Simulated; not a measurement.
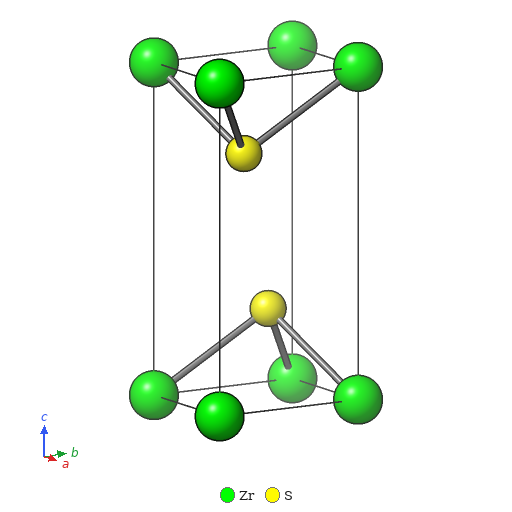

System: ZrS₂, space group P-3m1 (No. 164). The picture shows the conventional cell.

The given structure:
```xyz
3
Lattice="3.6541 0.0000 0.0000 -1.8271 3.1645 0.0000 0.0000 0.0000 5.8686" Properties=species:S:1:pos:R:3 pbc="T T T"
Zr    0.0000    0.0000    0.0000
S     0.0000    2.1097    1.4565
S     1.8271    1.0548    4.4122
```

How it was computed, with an electronic-structure code: optical phonons of an insulator on the approach to the zone centre along x, y and z with the field of polar modes, imaginary frequencies are negative; plane waves with PAW datasets. Level: PBE with D3(BJ), no spin polarisation.

wave cutoff 420 eV; k mesh 12×12×6; occupations fixed; pressure −1 GPa.

Predict the polar optical modes, transverse and longitudinal, for each direction of approach to the zone centre.

Along x the polar lines lie at 152.6, 319.9, 324.4 cm⁻¹; along y the polar lines lie at 152.6, 319.9, 324.4 cm⁻¹; along z the polar lines lie at 152.6, 339.1 cm⁻¹ (lines above 2 % of the strongest).

```csv
at,frequency (cm⁻¹),degeneracy,dipole strength ((D/Å)²/amu)
x,152.6,1,29.6
x,246.9,2,0
x,314.4,1,0
x,319.9,1,2.31
x,324.4,1,29.6
y,152.6,1,29.6
y,246.9,2,0
y,314.4,1,0
y,319.9,1,2.31
y,324.4,1,29.6
z,152.6,2,59.2
z,246.9,2,0
z,314.4,1,0
z,339.1,1,2.31
```

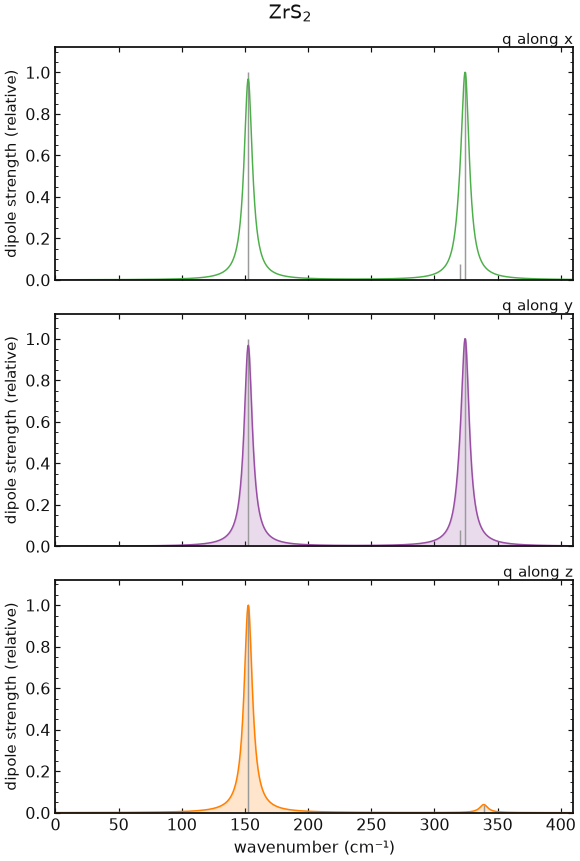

Lines are broadened by Lorentzians of 8 cm⁻¹ full width; each panel is scaled to its strongest line.

Time and hardware: the PBE+D3(BJ) phonon run behind this took 6.2 min on one thread of Intel Xeon at 2.7 GHz, with a peak memory of 1.4 GiB. Command: `dft run input.yaml --threads 1 --pin off --max-ram 3072MiB --backend cpu --events-out ev --progress --plain --runs-dir out`. The host was shared with other jobs. The program was a development build.
